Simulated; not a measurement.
**C: geometry relaxation (part 3 of 3)**

The same run, continued: C (slab, 13 atoms in the cell); DFT PBEsol, scalar-relativistic, plane waves, PAW, spin-polarised; cutoff 420 eV, 11×8×1 k-mesh, Gaussian smearing of 0.05 eV, collinear spins. The structure derives from an entry of the Crystallography Open Database. The input holds or restrains some coordinates. It belongs to a series of runs on one base structure; here: C put at a top C site.

Geometry of the input (Å; fractional positions):
```
2.5129  0.0000  0.0000
0.0000  3.5538  0.0000
0.0000  0.0000  25.2823
C  0.5000  0.0000  0.3362
C  0.0000  0.2500  0.3362
C  0.0000  0.5000  0.3859
C  0.5000  0.7500  0.3859
C  0.5000  0.0000  0.4356
C  0.0000  0.2500  0.4356
C  0.0000  0.5012  0.4851
C  0.5000  0.7488  0.4851
C  0.5000  0.0098  0.5361
C  0.0000  0.2402  0.5361
C  0.0000  0.5296  0.5778
C  0.5000  0.7204  0.5778
C  0.0000  0.5296  0.6379
```

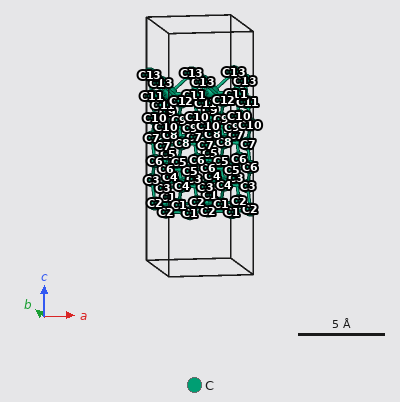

The geometry at step 6 of the log (ball-and-stick view of the 2 × 2 repeat of the cell, with the vacuum cut short, seen slightly off an axis; atoms are numbered from 1 in the order of the input).

**Output, continued**
```
--- Per-component energies (eV) ---
  E_band       = -471.081102
  E_kinetic    = 1175.428365
  E_local      = -53360.901037  (includes V_loc(G=0)·N_el)
  E_nonlocal   = 349.847671
  E_hartree    = 26112.395683
  E_xc         = -621.754395
  E_vxc        = -773.446842  (∫ρ·V_xc dr)
  E_paw        = -1237.185686  (= ΣΔE_a)
  E_vpaw       = -85.394262  (= ΣTr[D̂ρ^β])
  E_aug_tail   = 0.000101  (compensation charges beyond the density's cutoff)
  E_efield     = 0.003741  (sawtooth field / dipole correction)
  E_vefield    = -1.407808  (∫n·V_field dr)
  E_ewald      = 24385.312584
  E_core_change = 0.274307  (= ΣΔE_core)
  E_smearing   = -0.000000  (= −TS)
  E_closure    = 0.000000  (closes the sum)
  Σ components = -3196.578667   (vs F -3196.578667, Δ=0.00e0)
--- Forces (eV/Å), atoms counted from 1 ---
  atom   1  C      0.00000000     4.03560752     1.04739495
  atom   2  C      0.00000000    -4.03486578     1.05443227
  atom   3  C      0.00000000     0.93752565    -1.06250877
  atom   4  C      0.00000000    -0.91941771    -1.05413257
  atom   5  C      0.00000000     0.33014445     0.00475913
  atom   6  C      0.00000000    -0.35146186     0.01122828
  atom   7  C      0.00000000    -0.00186869    -0.00174036
  atom   8  C      0.00000000     0.00030776    -0.00092429
  atom   9  C      0.00000000     0.00257596    -0.00037253
  atom  10  C      0.00000000    -0.00203999     0.00357059
  atom  11  C      0.00000000     0.00031688    -0.00200182
  atom  12  C      0.00000000     0.00275814    -0.00197765
  atom  13  C      0.00000000     0.00045228     0.00228850
  max |Σ_I F_I| component: 3.46e-5 eV/Å
--- Band table (eV; the first three rows and the last of 60) ---
  k-point 0 ↑: bands = ["-22.0628", "-20.9217", "-19.1691", "-17.0446", "-14.6113", "-13.2090", "-13.1493", "-11.9182", "-10.8124", "-9.7752", "-9.3648", "-8.2495", "-7.0983", "-6.9922", "-6.8002", "-6.0078", "-5.1853", "-4.6108", "-4.1402", "-3.2060", "-3.1394", "-1.7682", "-1.7505", "-1.1982", "-0.7415", "-0.0899", "2.0085", "2.9634", "4.4541", "4.9774", "5.1216", "5.2067", "5.6475", "5.9475", "6.0956", "6.4065", "6.7336", "6.8167", "7.1804", "7.3309"]
  k-point 1 ↑: bands = ["-21.9259", "-20.7980", "-19.0761", "-17.0216", "-15.2442", "-14.5062", "-12.7894", "-11.4570", "-10.9031", "-9.9051", "-8.6245", "-8.1977", "-7.1945", "-6.8651", "-6.2245", "-5.8982", "-5.1498", "-4.5552", "-4.1808", "-3.1915", "-3.0621", "-2.0549", "-1.9872", "-1.1301", "-0.8715", "-0.1838", "1.6885", "3.0393", "4.5645", "4.9467", "5.1099", "5.4080", "6.1144", "6.1278", "6.2234", "6.6154", "6.9411", "6.9925", "7.2391", "7.3787"]
  k-point 2 ↑: bands = ["-21.5229", "-20.4419", "-18.8344", "-17.1624", "-16.5802", "-15.4513", "-13.1215", "-12.3495", "-10.1642", "-9.6549", "-8.5126", "-6.9635", "-6.6190", "-6.4946", "-5.8570", "-5.5816", "-4.9561", "-4.4189", "-3.8527", "-3.3747", "-3.1189", "-2.5985", "-2.3048", "-1.9030", "-0.7128", "-0.2539", "1.0998", "3.1621", "4.7657", "4.8538", "5.0798", "5.9294", "6.2722", "6.6009", "7.1067", "7.3153", "7.3542", "7.5098", "7.5974", "7.6123"]
  k-point 29 ↓: bands = ["-17.1555", "-16.3064", "-16.0100", "-15.1120", "-14.7484", "-13.8341", "-13.5612", "-13.2368", "-12.9792", "-12.6365", "-11.8766", "-11.2956", "-9.7200", "-9.0184", "-8.3529", "-8.0106", "-6.7326", "-6.5231", "-5.8609", "-5.5185", "-4.4455", "-4.2125", "-3.6226", "-3.2718", "-1.5753", "-0.7745", "0.8482", "3.2529", "5.2739", "7.1778", "7.7695", "7.8454", "8.2564", "8.4103", "8.6301", "8.8873", "9.2349", "9.3793", "9.5881", "9.7803"]
--- Relaxed structure (10 steps of the walk, 9 accepted, 0 SCFs on fresh bases) ---
  F+E_penalty+E_count = -3196.57866729 eV   max|allowed force component| = 3.571e-3 eV/Å
  atoms:
    - { symbol: C, position: [0.5, 0.0, 0.33620350250000003] }
    - { symbol: C, position: [0.0, 0.25, 0.33620350250000003] }
    - { symbol: C, position: [0.0, 0.5, 0.3859007602] }
    - { symbol: C, position: [0.5, 0.75, 0.3859007602] }
    - { symbol: C, position: [0.5, 0.0, 0.4355980179000001] }
    - { symbol: C, position: [0.0, 0.25, 0.4355980179000001] }
    - { symbol: C, position: [0.0, 0.5008520873361973, 0.48518970193647365] }
    - { symbol: C, position: [0.5, 0.7498415121063268, 0.4852645571544288] }
    - { symbol: C, position: [0.5, 0.0031473518723071285, 0.5353159390880498] }
    - { symbol: C, position: [0.0, 0.2439841693970262, 0.5349305634692344] }
    - { symbol: C, position: [0.0, 0.4940990935165488, 0.5816196811597056] }
    - { symbol: C, position: [0.5, 0.7596557685331644, 0.5835085547494284] }
    - { symbol: C, position: [0.0, 0.7038644215221177, 0.6297075028704341] }
--- Löwdin populations: 13 sites ---
  site symbol       q [e]    m [muB]
     0      C      3.9837     0.6604
     1      C      3.9837    -0.6606
     2      C      3.9662     0.0676
     3      C      3.9663    -0.0678
     4      C      3.9893     0.0307
     5      C      3.9880    -0.0308
     6      C      3.9865     0.0013
     7      C      3.9899    -0.0013
     8      C      3.9816     0.0027
     9      C      3.9731    -0.0028
    10      C      3.9470     0.0005
    11      C      3.9284    -0.0002
    12      C      4.0004     0.0002
  spilling = 0.006074 (of n_electrons = 52.000000)
```

**Trajectory as extended XYZ (Å, eV, eV/Å), 10 frames, from step=1 to step=10**
```
13
Lattice="2.5129 0.0000 0.0000 0.0000 3.5538 0.0000 0.0000 0.0000 25.2823" Properties=species:S:1:pos:R:3:forces:R:3 step=1 energy=-3195.63920
C     1.2565    0.0000    8.5000    0.0000   4.0494   1.0593
C     0.0000    0.8885    8.5000    0.0000  -4.0437   1.0491
C     0.0000    1.7769    9.7565    0.0000   0.9102  -1.0846
C     1.2565    2.6654    9.7565    0.0000  -0.9561  -1.0981
C     1.2565    0.0000   11.0129    0.0000   0.4324   0.0411
C     0.0000    0.8885   11.0129    0.0000  -0.3147  -0.0585
C     0.0000    1.7812   12.2638    0.0000  -0.5183   0.1252
C     1.2565    2.6610   12.2638    0.0000   0.2066   0.0240
C     1.2565    0.0348   13.5532    0.0000  -0.3531  -0.3917
C     0.0000    0.8536   13.5532    0.0000   0.5763  -1.6945
C     0.0000    1.8822   14.6076    0.0000  -4.0506   1.9991
C     1.2565    2.5601   14.6076    0.0000   3.5921   0.8341
C     0.0000    1.8822   16.1276    0.0000   0.4696  -0.8049
13
Lattice="2.5129 0.0000 0.0000 0.0000 3.5538 0.0000 0.0000 0.0000 25.2823" Properties=species:S:1:pos:R:3:forces:R:3 step=2 energy=-3195.96674
C     1.2565    0.0000    8.5000    0.0000   4.0454   1.0654
C     0.0000    0.8885    8.5000    0.0000  -4.0397   1.0426
C     0.0000    1.7769    9.7565    0.0000   0.9199  -1.0636
C     1.2565    2.6654    9.7565    0.0000  -0.9603  -1.0838
C     1.2565    0.0000   11.0129    0.0000   0.4042   0.0970
C     0.0000    0.8885   11.0129    0.0000  -0.3556  -0.0432
C     0.0000    1.7784   12.2648    0.0000  -0.2336   0.2814
C     1.2565    2.6613   12.2669    0.0000   0.1175   0.1019
C     1.2565    0.0315   13.5563    0.0000  -0.3505  -0.2842
C     0.0000    0.8616   13.5465    0.0000   0.4614  -0.7788
C     0.0000    1.8487   14.6653    0.0000  -2.3062   1.0004
C     1.2565    2.5960   14.6593    0.0000   1.7920   0.7733
C     0.0000    1.9287   16.1689    0.0000   0.5055  -1.1099
13
Lattice="2.5129 0.0000 0.0000 0.0000 3.5538 0.0000 0.0000 0.0000 25.2823" Properties=species:S:1:pos:R:3:forces:R:3 step=3 energy=-3196.30139
C     1.2565    0.0000    8.5000    0.0000   4.0355   1.0557
C     0.0000    0.8885    8.5000    0.0000  -4.0361   1.0419
C     0.0000    1.7769    9.7565    0.0000   0.9242  -1.0476
C     1.2565    2.6654    9.7565    0.0000  -0.9319  -1.0683
C     1.2565    0.0000   11.0129    0.0000   0.3005   0.0042
C     0.0000    0.8885   11.0129    0.0000  -0.3666  -0.0769
C     0.0000    1.7758   12.2677    0.0000   0.1635  -0.2754
C     1.2565    2.6610   12.2676    0.0000   0.0774  -0.1243
C     1.2565    0.0210   13.5266    0.0000   0.0593  -0.0368
C     0.0000    0.8744   13.5056    0.0000  -0.2434   0.5960
C     0.0000    1.7907   14.6897    0.0000  -0.2975  -1.0663
C     1.2565    2.6606   14.6950    0.0000  -0.5548   1.2478
C     0.0000    2.1025   16.0818    0.0000   0.8700  -0.2501
13
Lattice="2.5129 0.0000 0.0000 0.0000 3.5538 0.0000 0.0000 0.0000 25.2823" Properties=species:S:1:pos:R:3:forces:R:3 step=4 energy=-3196.48724
C     1.2565    0.0000    8.5000    0.0000   4.0351   1.0515
C     0.0000    0.8885    8.5000    0.0000  -4.0344   1.0491
C     0.0000    1.7769    9.7565    0.0000   0.9333  -1.0632
C     1.2565    2.6654    9.7565    0.0000  -0.9333  -1.0526
C     1.2565    0.0000   11.0129    0.0000   0.3232   0.0643
C     0.0000    0.8885   11.0129    0.0000  -0.4239  -0.0394
C     0.0000    1.7753   12.2636    0.0000  -0.0022   0.2099
C     1.2565    2.6602   12.2675    0.0000  -0.0199   0.2645
C     1.2565    0.0042   13.5484    0.0000  -0.0679   0.0934
C     0.0000    0.8630   13.5275    0.0000  -0.1693   0.2136
C     0.0000    1.7440   14.7194    0.0000   0.6036   0.0900
C     1.2565    2.6744   14.7762    0.0000  -0.5789   0.0819
C     0.0000    2.2971   16.0516    0.0000   0.3339  -0.9621
13
Lattice="2.5129 0.0000 0.0000 0.0000 3.5538 0.0000 0.0000 0.0000 25.2823" Properties=species:S:1:pos:R:3:forces:R:3 step=5 energy=-3196.56389
C     1.2565    0.0000    8.5000    0.0000   4.0342   1.0489
C     0.0000    0.8885    8.5000    0.0000  -4.0324   1.0562
C     0.0000    1.7769    9.7565    0.0000   0.9566  -1.0378
C     1.2565    2.6654    9.7565    0.0000  -0.9411  -1.0039
C     1.2565    0.0000   11.0129    0.0000   0.1579   0.2759
C     0.0000    0.8885   11.0129    0.0000  -0.4735   0.1226
C     0.0000    1.7668   12.2748    0.0000   0.0796   0.0857
C     1.2565    2.6542   12.2839    0.0000   0.0376  -0.1575
C     1.2565   -0.0068   13.5606    0.0000   0.2916  -0.2142
C     0.0000    0.8497   13.5399    0.0000   0.2983   0.1085
C     0.0000    1.7564   14.7181    0.0000  -0.5019  -0.1600
C     1.2565    2.6924   14.7860    0.0000  -0.0275  -0.2547
C     0.0000    2.4630   15.9493    0.0000   0.1203   0.1305
13
Lattice="2.5129 0.0000 0.0000 0.0000 3.5538 0.0000 0.0000 0.0000 25.2823" Properties=species:S:1:pos:R:3:forces:R:3 step=6 energy=-3196.56260 accepted=F
C     1.2565    0.0000    8.5000    0.0000   4.0357   1.0463
C     0.0000    0.8885    8.5000    0.0000  -4.0337   1.0580
C     0.0000    1.7769    9.7565    0.0000   0.9430  -1.0646
C     1.2565    2.6654    9.7565    0.0000  -0.9160  -1.0479
C     1.2565    0.0000   11.0129    0.0000   0.3635   0.0099
C     0.0000    0.8885   11.0129    0.0000  -0.3130   0.0305
C     0.0000    1.7842   12.2658    0.0000   0.1397   0.1464
C     1.2565    2.6697   12.2715    0.0000   0.0956  -0.1606
C     1.2565    0.0265   13.5339    0.0000  -0.5275  -0.0611
C     0.0000    0.8810   13.5256    0.0000  -0.3396   0.0771
C     0.0000    1.7455   14.7234    0.0000   0.2897  -0.2930
C     1.2565    2.6978   14.7462    0.0000   0.3750   0.1047
C     0.0000    2.5573   15.8980    0.0000  -0.1113   0.1536
13
Lattice="2.5129 0.0000 0.0000 0.0000 3.5538 0.0000 0.0000 0.0000 25.2823" Properties=species:S:1:pos:R:3:forces:R:3 step=7 energy=-3196.57738
C     1.2565    0.0000    8.5000    0.0000   4.0360   1.0475
C     0.0000    0.8885    8.5000    0.0000  -4.0351   1.0538
C     0.0000    1.7769    9.7565    0.0000   0.9320  -1.0701
C     1.2565    2.6654    9.7565    0.0000  -0.9175  -1.0612
C     1.2565    0.0000   11.0129    0.0000   0.3491  -0.0414
C     0.0000    0.8885   11.0129    0.0000  -0.3496  -0.0378
C     0.0000    1.7797   12.2645    0.0000  -0.0104  -0.0266
C     1.2565    2.6656   12.2657    0.0000  -0.1111   0.0300
C     1.2565    0.0072   13.5299    0.0000   0.1626  -0.0276
C     0.0000    0.8643   13.5190    0.0000   0.0437   0.0298
C     0.0000    1.7538   14.6975    0.0000   0.1213   0.1972
C     1.2565    2.7018   14.7486    0.0000  -0.1537   0.0349
C     0.0000    2.5031   15.9158    0.0000  -0.0672  -0.1284
13
Lattice="2.5129 0.0000 0.0000 0.0000 3.5538 0.0000 0.0000 0.0000 25.2823" Properties=species:S:1:pos:R:3:forces:R:3 step=8 energy=-3196.57806
C     1.2565    0.0000    8.5000    0.0000   4.0357   1.0470
C     0.0000    0.8885    8.5000    0.0000  -4.0349   1.0548
C     0.0000    1.7769    9.7565    0.0000   0.9394  -1.0621
C     1.2565    2.6654    9.7565    0.0000  -0.9182  -1.0522
C     1.2565    0.0000   11.0129    0.0000   0.3142   0.0281
C     0.0000    0.8885   11.0129    0.0000  -0.3597   0.0305
C     0.0000    1.7807   12.2670    0.0000  -0.0430   0.0410
C     1.2565    2.6631   12.2699    0.0000   0.1417  -0.0333
C     1.2565    0.0134   13.5359    0.0000  -0.0716  -0.0267
C     0.0000    0.8693   13.5268    0.0000  -0.0716  -0.0299
C     0.0000    1.7574   14.7078    0.0000  -0.0408  -0.0627
C     1.2565    2.6978   14.7516    0.0000   0.1098   0.0226
C     0.0000    2.5059   15.9213    0.0000  -0.0010   0.0430
13
Lattice="2.5129 0.0000 0.0000 0.0000 3.5538 0.0000 0.0000 0.0000 25.2823" Properties=species:S:1:pos:R:3:forces:R:3 step=9 energy=-3196.57860
C     1.2565    0.0000    8.5000    0.0000   4.0355   1.0474
C     0.0000    0.8885    8.5000    0.0000  -4.0348   1.0545
C     0.0000    1.7769    9.7565    0.0000   0.9385  -1.0597
C     1.2565    2.6654    9.7565    0.0000  -0.9204  -1.0516
C     1.2565    0.0000   11.0129    0.0000   0.3309   0.0101
C     0.0000    0.8885   11.0129    0.0000  -0.3433   0.0215
C     0.0000    1.7799   12.2676    0.0000   0.0203  -0.0290
C     1.2565    2.6655   12.2694    0.0000  -0.0257  -0.0274
C     1.2565    0.0117   13.5332    0.0000   0.0080   0.0445
C     0.0000    0.8677   13.5242    0.0000  -0.0032   0.0158
C     0.0000    1.7566   14.7053    0.0000  -0.0050  -0.0237
C     1.2565    2.7010   14.7529    0.0000  -0.0112  -0.0085
C     0.0000    2.5016   15.9209    0.0000   0.0101   0.0062
13
Lattice="2.5129 0.0000 0.0000 0.0000 3.5538 0.0000 0.0000 0.0000 25.2823" Properties=species:S:1:pos:R:3:forces:R:3 step=10 energy=-3196.57867
C     1.2565    0.0000    8.5000    0.0000   4.0356   1.0474
C     0.0000    0.8885    8.5000    0.0000  -4.0349   1.0544
C     0.0000    1.7769    9.7565    0.0000   0.9375  -1.0625
C     1.2565    2.6654    9.7565    0.0000  -0.9194  -1.0541
C     1.2565    0.0000   11.0129    0.0000   0.3301   0.0048
C     0.0000    0.8885   11.0129    0.0000  -0.3515   0.0112
C     0.0000    1.7799   12.2667    0.0000  -0.0019  -0.0017
C     1.2565    2.6648   12.2686    0.0000   0.0003  -0.0009
C     1.2565    0.0112   13.5340    0.0000   0.0026  -0.0004
C     0.0000    0.8671   13.5243    0.0000  -0.0020   0.0036
C     0.0000    1.7559   14.7047    0.0000   0.0003  -0.0020
C     1.2565    2.6997   14.7524    0.0000   0.0028  -0.0020
C     0.0000    2.5014   15.9205    0.0000   0.0005   0.0023
```

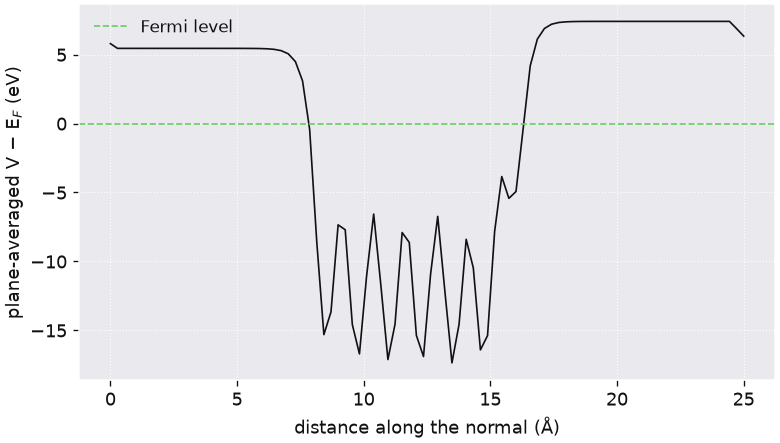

Plane average of the electrostatic potential energy of an electron across the cell, from the Fermi level. The vacuum level lies 7.41 eV above the Fermi level on the upper side and 5.45 eV on the lower.

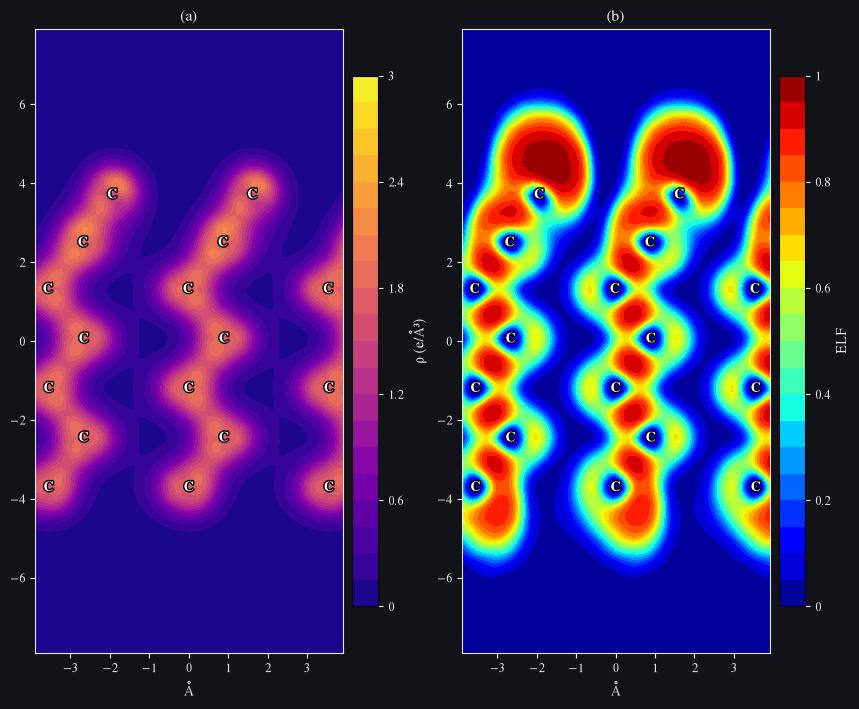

(a) valence charge density (pseudo); (b) ELF on the (100) plane of the calculation cell, a cut from vacuum to vacuum. Atoms in the plane: C. C–C (1.43 Å): ρ at the midpoint is about 1.8 e/Å³; the ELF peaks at about 0.85 between the atoms, as expected for localised, shared-pair bonding. C–C (1.48 Å): ρ at the midpoint is about 1.8 e/Å³; the ELF peaks at about 0.95 between the atoms, which marks localised, shared-pair bonding. C–C (1.55 Å): the density is about 1.6 e/Å³ at the midpoint; the ELF peaks at about 0.95 between the atoms (a covalent bond). The density dies away to nearly zero in the vacuum. In a PAW calculation such maps are meaningful between the atoms, not at the nuclei.

**Results in brief**

| quantity | value |
| --- | --- |
| outcome | converged under the restraints of the input |
| electrons treated | 52 |
| free energy | −3196.5787 eV |
| vacuum level above the Fermi level, top face | 7.41 eV |
| vacuum level above the Fermi level, bottom face | 5.45 eV |
| Fermi energy | 0.211 eV |
| gap on the k-point mesh | 0.50 eV |
| net moment of the cell | 0.00 μB |
| integrated absolute moment | 1.28 μB |
| final volume | 225.78 Å³ |
| vacuum level above the Fermi level (upper face) | 7.41 eV |
| largest force (length of the vector) at the end, held atoms and coordinates included | 4.170 eV/Å |
| hardware | 1 thread of Arm Neoverse V2, 24 GiB of memory available, shared host |
| wall time | 14 min |
| peak memory | 0.7 GiB |

**Notes**

The program warns: the exchange-correlation potential is rough where the density is thin.
